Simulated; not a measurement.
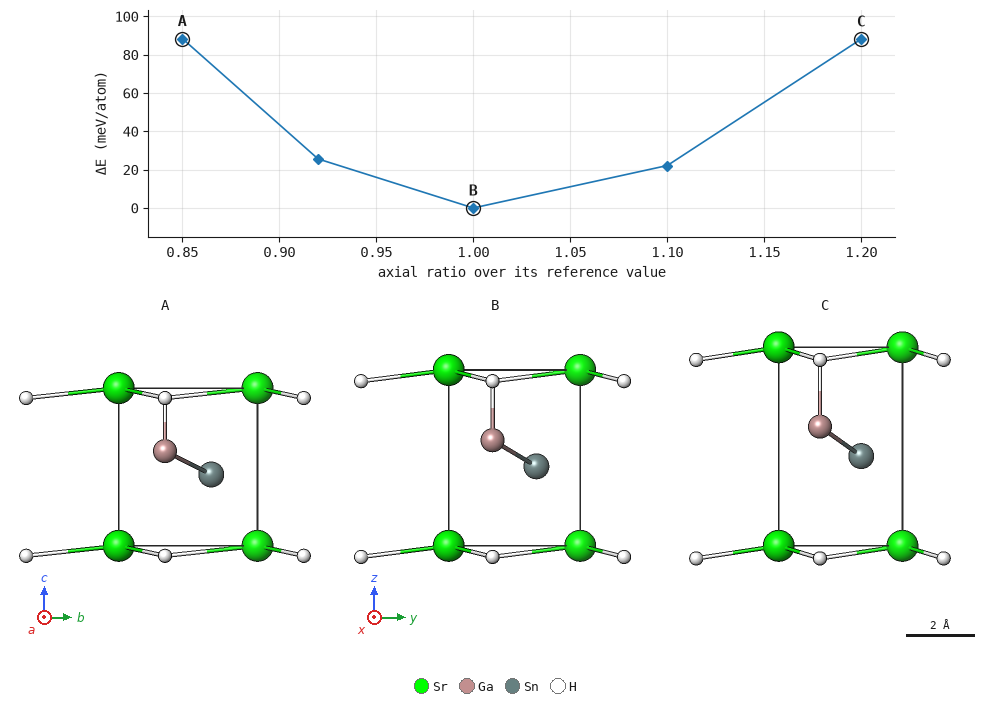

Energy scan for a crystal of SrGaSnH (P3m1), in which the ratio of the cell's length along z to its lengths across, counted as 1 for the reference, is changed at fixed volume (a c/a path), with the atoms kept at their fractional coordinates. x, y and z are the Cartesian axes of the input. The lettered frames are marked on the plot. Style: ball-and-stick. Shown: the cell of the calculation, along the a axis.

Computed with DFT LDA, scalar-relativistic, plane waves, PAW. Set-up: plane-wave cutoff 420 eV; k-point mesh 9 × 9 × 8; occupations gaussian; smearing width 0.03 eV; no spin polarisation. Energies (free energies at the smearing named) are counted from the cell as listed in its source, which wasn't relaxed.

### Read off the main features of the energy profile.

Of the computed points the lowest is at the relative ratio 1.00, 0.0 meV/atom. At the ends of the scan the energy is 88.4 meV/atom (0.85) and 88.2 meV/atom (1.20). The unrelaxed reference is under a pressure of −4.0 GPa. The distortion keeps the space group P3m1. At the relative ratio 1.20 the cell of the drawing goes a 4.483 → 4.219 Å, b 4.483 → 4.219 Å, c 5.191 → 5.862 Å. The band gap on the mesh, 0.25 eV in the reference, closes at 1.10, 1.20.

Time and hardware: 5 of the runs behind this (LDA single point; inputs of 4 atoms) needed 17 to 20 s of wall time each (median 19 s), on one thread (processor not recorded). The program was a development build.
